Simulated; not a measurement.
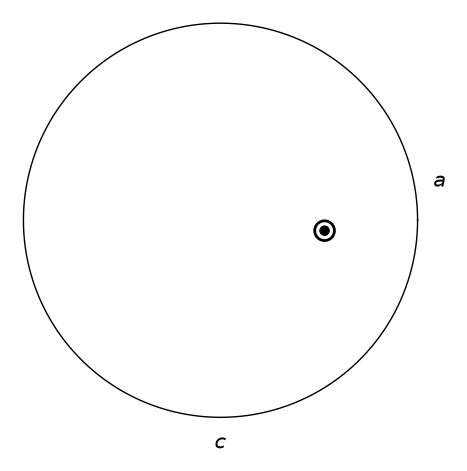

Stereographic projection: filled dots lie in the upper hemisphere, open rings in the lower. The b axis points at the viewer. The poles are all faces of one general form. Computed from the symmetry operations of a computed or model structure of composition Hf2N2O.

Question: Which point group is this?

Answer: m (Cs), order 2, monoclinic system: one mirror plane.

Question: Which physical properties does it allow?

Answer: It is not centrosymmetric; polar, so pyroelectricity and piezoelectricity are allowed; it is not chiral.

Timing: the PBEsol single point behind this (15 atoms in its input) took 88 s of wall time on 4 threads of Arm Neoverse V1, with a peak memory of 1.5 GiB. The host was shared, and the program was a development build.
